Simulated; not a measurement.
## Si$_{4}$C$_{5}$: single-point calculation (part 2 of 2)

Continued. System: Si$_{4}$C$_{5}$ (slab, 9 atoms in the cell). Method: DFT PBE, scalar-relativistic, plane waves, PAW, PAW set soft_1, spin-polarised; cutoff 420 eV, 9×9×1 k-mesh, Gaussian smearing of 0.05 eV, collinear spins. The structure derives from an entry of the Crystallography Open Database.

```
WARN: The output density's exchange-correlation potential varies sharply where the density is thin. Do not read a vacuum level from v_tot or v_xc, or from such a field of the output density. On a cell that repeats whose density bears no net charge and no dipole along the vacuum's axis use v_es (v_loc + v_h of the components); under efield.dipole_correction with no amplitude use v_es + v_field, which holds any external_charges[].barrier, or the levels of the report's work_function block, which leave it out; under a non-zero efield.amplitude the vacuum is tilted and has no level; on a cell that repeats and bears such a dipole with no correction it is tilted too, and efield.dipole_correction with no amplitude gives each side of its ramp a level where efield: is served; in a cell that repeats whose density bears a net charge (total_charge, or a fill off its count) it is curved and has none; of a slab under crystal.periodic whose density bears no net charge use v_es, which has a level on each side, short of where the two are joined; of another it falls or rises all the way out and has none; of a slab beside external_charges read slab_vacuum_level instead, which it has where they leave it neutral. The grid or the basis barely resolves most such structure, and the values can differ between equally converged runs; as a rule a tighter scf.convergence.dr2_threshold does not remove it. Where the density itself ripples (under the LDA too) a higher basis.ecutwfc lessens it. The files hold the spikes' plane waves up to the density's cutoff. Files: v_tot_of_output_density and the like, and their columns of v_z.tsv (output.write_potential); v_xc_of_output_density and the like, and their columns of v_comp_z.tsv (output.write_potential_components). Measured: with its Gaussian average of σ = 0.25 Å subtracted twice, the exchange-correlation potential is over 0.1 eV at 139 of the grid points where the equally averaged density (valence and model cores) is under 1e-3 e/Å³, and 0.279 eV at the most among them, at an averaged density of 6.3e-8 e/Å³. The input density's (outcome.potential() and, of a run that writes arrays, v_tot and v_xc) is over 0.1 eV, so measured, at 16 points of its own thin density, 0.214 eV at the most. See output.write_potential in the manual, Limitations
SCF converged after 27 iterations
an eigenvalue changed by more than its tolerance at an iteration that met the thresholds in force, so the SCF went on 1 time: the last check found none over its tolerance
Magnetization: 1.3326 μB (18.6663 up, 17.3337 down)
Absolute magnetization: 1.3763 μB (∫|ρ↑−ρ↓|, with the PAW one-centre terms)
Spin contamination: 0.0149 ħ² per cell (⟨S²⟩ above its minimum at these occupations)
Per-site moments (μB) at R_I (Å): [(0.39033991797917106, 0.7808684024310824), (0.004887604609360991, 0.7808684024310824), (0.05772123700464252, 0.7808684024310825), (0.006167162321227338, 0.7808684024310825), (0.010481760895131333, 0.775937495153857), (0.0017191912145462398, 0.775937495153857), (0.028448034055088705, 0.7726076514969603), (0.007094428848904691, 0.7726076514969603), (0.26889680000662025, 0.9070150664023735)]
Free energy (F): -3791.247575 eV
Harris-Foulkes:  -3791.247575 eV  (|F-HF|=3.27e-9)
Internal energy: -3791.245459 eV  (E = F + TS)
E sigma→0 (E₀):  -3791.246517 eV
Entropy (-TS):   -0.002116 eV (-0.235 meV/atom)
Fermi energy:    1.375780 eV
Dipole field:    D = 0.004259 V/Å  (p = 0.004917 e·Å, saw-weighted, corrected)
Work function:   Φ+ = 5.6754 eV   Φ− = 5.7829 eV
Levels:          The Fermi level and band energies are counted from a zero that moves with the ramp; work functions are not
--- Per-component energies (eV) ---
  E_band       = -197.349319
  E_kinetic    = 596.922497
  E_local      = -18581.122929  (includes V_loc(G=0)·N_el)
  E_nonlocal   = 206.903605
  E_hartree    = 9052.559228
  E_xc         = -462.062488
  E_vxc        = -482.458295  (∫ρ·V_xc dr)
  E_paw        = -2544.283513  (= ΣΔE_a)
  E_vpaw       = -42.738994  (= ΣTr[D̂ρ^β])
  E_aug_tail   = 0.000219  (compensation charges beyond the density's cutoff)
  E_efield     = 0.000010  (sawtooth field / dipole correction)
  E_vefield    = 0.020597  (∫n·V_field dr)
  E_ewald      = 7939.837912
  E_smearing   = -0.002116  (= −TS)
  E_closure    = 0.000000  (closes the sum)
  Σ components = -3791.247575   (vs F -3791.247575, Δ=0.00e0)
--- Forces (eV/Å), atoms counted from 1 ---
  atom   1  C      0.00149139    -0.00086105     2.57453093
  atom   2  Si     0.00237782    -0.00137283    -3.02846181
  atom   3  C      0.00163432    -0.00094358     1.03891168
  atom   4  Si     0.00980099    -0.00565860    -0.54943589
  atom   5  C     -0.00362643     0.00209372    -0.15647203
  atom   6  Si     0.11054902    -0.06382550     0.45537743
  atom   7  C     -0.54414909     0.31416462    -1.52050759
  atom   8  Si     0.29528923    -0.17048532     3.32722003
  atom   9  C      0.12662513    -0.07310705    -2.14117280
  max |Σ_I F_I| component: 1.01e-5 eV/Å
--- Band table (eV; the first three rows and the last of 50) ---
  k-point 0 ↑: bands = ["-15.5327", "-14.6936", "-13.5985", "-11.8588", "-9.8117", "-7.0235", "-4.7310", "-2.5630", "-1.6815", "-1.6280", "-1.1193", "-1.0964", "-0.4848", "-0.4847", "-0.1122", "0.9024", "0.9029", "1.3524", "2.2275", "2.6132", "4.7044", "5.3493", "6.2184", "6.4951", "6.5481", "6.6178", "6.7878", "7.0456"]
  k-point 1 ↑: bands = ["-15.3246", "-14.4891", "-13.3992", "-11.6610", "-9.6494", "-6.8626", "-4.6234", "-2.7900", "-2.5342", "-2.0557", "-1.8856", "-1.4367", "-1.3491", "-0.7098", "-0.1765", "0.2398", "0.6837", "1.2398", "1.7242", "2.5784", "5.1375", "5.8363", "6.1887", "6.4395", "6.8028", "6.9288", "7.0185", "7.1343"]
  k-point 2 ↑: bands = ["-14.7129", "-13.8897", "-12.8188", "-11.0864", "-9.1996", "-6.4609", "-5.0599", "-4.3223", "-3.9917", "-3.2065", "-2.5794", "-2.3490", "-1.9161", "-1.5880", "-1.2186", "0.0373", "0.1915", "0.2155", "1.4440", "2.3469", "4.2288", "4.9816", "5.8486", "6.4124", "6.8461", "7.3327", "7.6328", "7.7539"]
  k-point 24 ↓: bands = ["-12.6524", "-11.9062", "-11.0450", "-9.2088", "-8.9646", "-7.8982", "-7.2728", "-6.6965", "-5.5587", "-4.1321", "-3.4327", "-3.0865", "-2.7243", "-2.2390", "-1.9360", "-0.4855", "-0.2758", "1.3837", "1.7737", "1.8813", "2.6125", "3.5997", "4.2817", "4.5826", "5.9135", "6.5018", "7.6497", "7.9834"]
--- Löwdin populations: 9 sites ---
  site symbol       q [e]    m [muB]
     0      C      4.6533     0.7735
     1     Si      3.0334    -0.0323
     2      C      4.9281     0.0955
     3     Si      2.9942     0.0120
     4      C      4.9321     0.0164
     5     Si      2.9785     0.0011
     6      C      4.8503     0.0484
     7     Si      2.9852     0.0015
     8      C      4.2316     0.3874
  spilling = 0.011483 (of n_electrons = 36.000000)
```

## File populations.tsv
```
# site	symbol	l	j	q_up	q_dn
# orbitals = lowdin
# n_electrons = 36.000000
# spilling = 0.011483
0	C	0_2S	-	0.667253	0.584665
0	C	1_2P	-	2.046162	1.355213
1	Si	0_3S	-	0.478752	0.488290
1	Si	1_3P	-	1.021814	1.044541
2	C	0_2S	-	0.593411	0.575749
2	C	1_2P	-	1.918390	1.840561
3	Si	0_3S	-	0.484356	0.480168
3	Si	1_3P	-	1.018718	1.010938
4	C	0_2S	-	0.578779	0.577591
4	C	1_2P	-	1.895442	1.880275
5	Si	0_3S	-	0.484124	0.483303
5	Si	1_3P	-	1.005675	1.005364
6	C	0_2S	-	0.587351	0.577972
6	C	1_2P	-	1.862000	1.822970
7	Si	0_3S	-	0.471329	0.469435
7	Si	1_3P	-	1.022006	1.022445
8	C	0_2S	-	0.893418	0.885054
8	C	1_2P	-	1.416053	1.037036
```

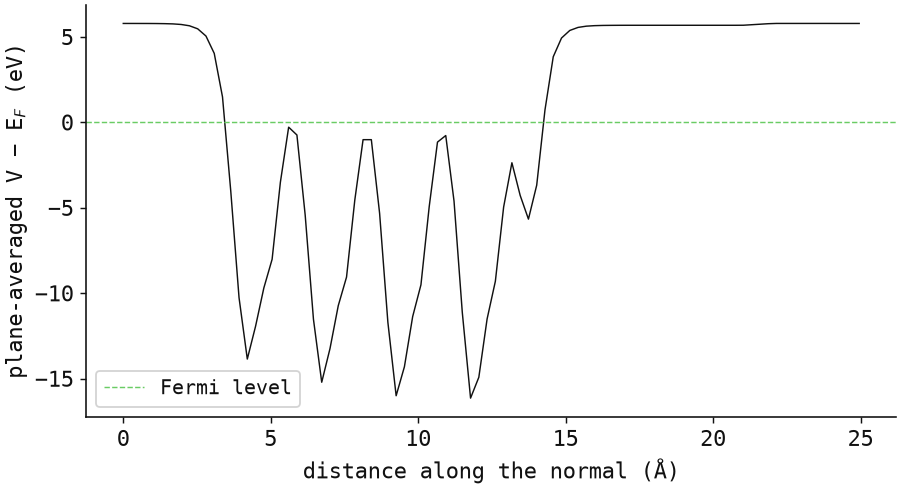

*Plane average of the electrostatic potential energy of an electron across the cell, from the Fermi level.*

The vacuum level lies 5.68 eV above the Fermi level on the upper side and 5.78 eV on the lower.

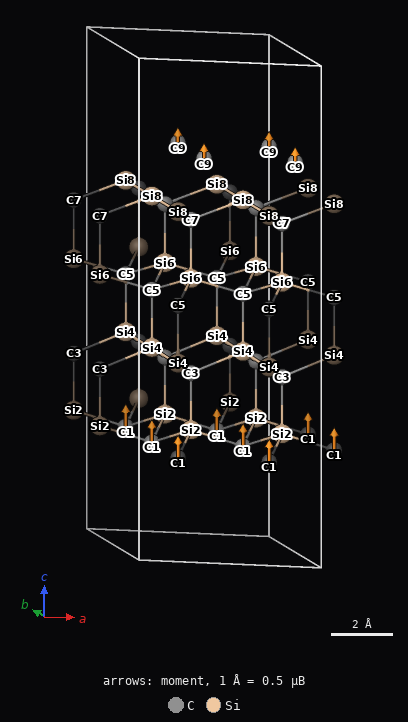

*Magnetic moments of the sites as orange arrows (ball-and-stick view of the 2 × 2 repeat of the cell, with the vacuum cut short, seen slightly off an axis; neighbours outside the cell are drawn fainter; atoms are numbered from 1 in the order of the input); small moments hardly show. The run is collinear, so the axis drawn is arbitrary.*

Site moments: C1 (0.39 μB); C9 (0.27 μB); C3 (0.06 μB). They are counted near the atoms and needn't add up to the moment of the cell.

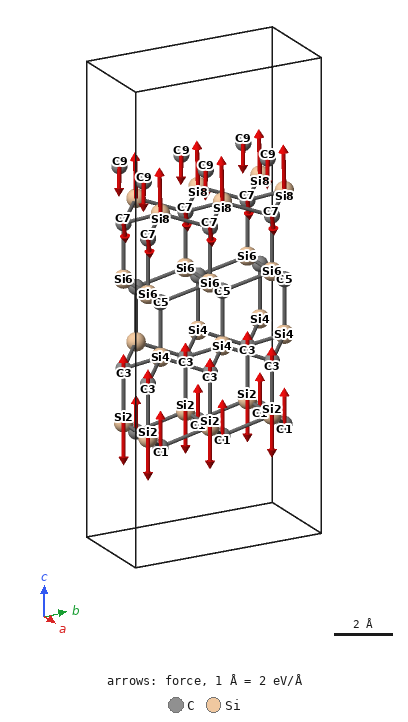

*Forces on the atoms as red arrows (ball-and-stick view of the 2 × 3 repeat of the cell, with the vacuum cut short, seen slightly off an axis; atoms are numbered from 1 in the order of the input); the smallest are left out.*

The largest act on Si8 (3.34 eV/Å); Si2 (3.03 eV/Å); C1 (2.57 eV/Å); C9 (2.15 eV/Å), among others. The geometry is not a stationary point of this energy.

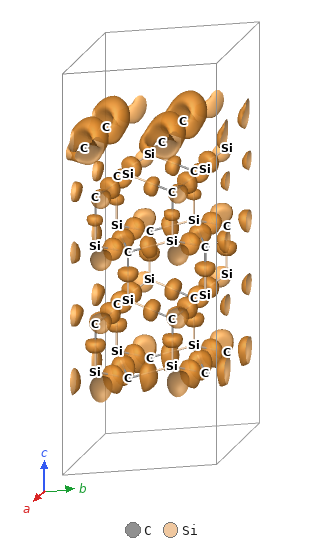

*Isosurface of the ELF at 0.85 (orange), seen slightly off an axis. Core shells and regions of very low density are left out. Sticks mark near contacts.*

Profiles from the grid: Si–C (1.87 Å): the ELF peaks at about 0.90 between the atoms (localised, shared-pair bonding). Core electrons are frozen (PAW), so the fields are smoothed inside the atomic spheres.

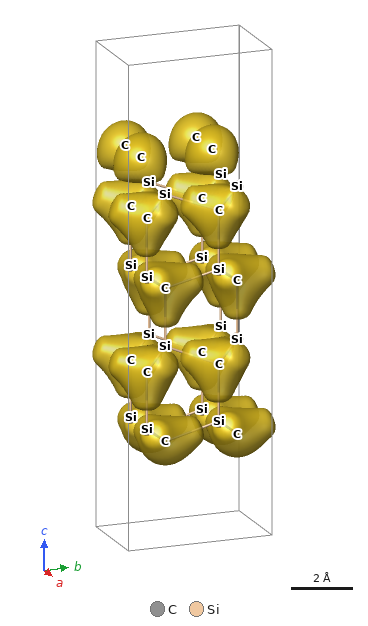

*Isosurface of the valence pseudo-density at 0.5 e/Å³ (yellow), seen slightly off an axis. Sticks mark near contacts.*

At this value the density breaks into separate islands; it holds about 50 % of the electrons treated as valence. On the grid the lowest density along these lines, outside the cores, is 0.68 e/Å³ (Si–C, 1.87 Å) and 0.62 e/Å³ (Si–C, 1.94 Å).

This output came from the following input.

## Input file
```yaml
crystal:
  lattice:
    - [3.0920147208, 0.0, 0.0]
    - [-1.5460073604, 2.6777632971, 0.0]
    - [0.0, 0.0, 25.2337106667]
  atoms:
    - { symbol: C, position: [0.3333333333, 0.6666666667, 0.1585181051] }
    - { symbol: Si, position: [0.6666666667, 0.3333333333, 0.1834768895] }
    - { symbol: C, position: [0.6666666667, 0.3333333333, 0.2590546646] }
    - { symbol: Si, position: [0.3333333333, 0.6666666667, 0.284013449] }
    - { symbol: C, position: [0.3333333333, 0.6666666667, 0.3607902149] }
    - { symbol: Si, position: [0.6666666667, 0.3333333333, 0.3842867907] }
    - { symbol: C, position: [0.6666666667, 0.3333333333, 0.4623551549] }
    - { symbol: Si, position: [0.3333333333, 0.6666666667, 0.4848161584] }
    - { symbol: C, position: [0.7777777778, 0.2222222222, 0.5462419241], spin: 2.0 }
basis:
  ecutwfc: 420
kpoints:
  mp_grid: { grid: [9, 9, 1] }
hamiltonian:
  xc: pbe
  pseudopotentials: { kind: paw, paw: { folder: soft_1 } }
scf:
  occupations: { method: gaussian, width: 0.05 }
output:
  forces: true
  eigenvalues: true
  populations: true
  write_density: true
  write_potential: true
  elf: true
  volumetric_format: npy
magnetization:
  spin_polarized: true
efield:
  axis: 3
  dipole_correction: true
  ramp_width: 0.04
```

Command:
```bash
dft run input.yaml --threads 1 --pin off --max-ram 3072MiB --backend cpu --events-out ev --progress --plain --runs-dir out
```

## Results in brief

- outcome: converged
- electrons treated: 36
- free energy: −3791.2476 eV
- work function, top face: 5.68 eV
- work function, bottom face: 5.78 eV
- Fermi energy: 1.376 eV
- gap on the k-point mesh: none (metallic)
- net moment of the cell: 1.33 μB
- integrated absolute moment: 1.38 μB
- work function (upper face): 5.68 eV
- largest force (length of the vector): 3.345 eV/Å
- hardware: 1 thread of Intel Xeon (Sapphire Rapids), 32 GiB of memory available, shared host
- wall time: 57 s
- peak memory: 0.58 GiB

## Remarks

Warnings of the run: the exchange-correlation potential is rough where the density is thin.
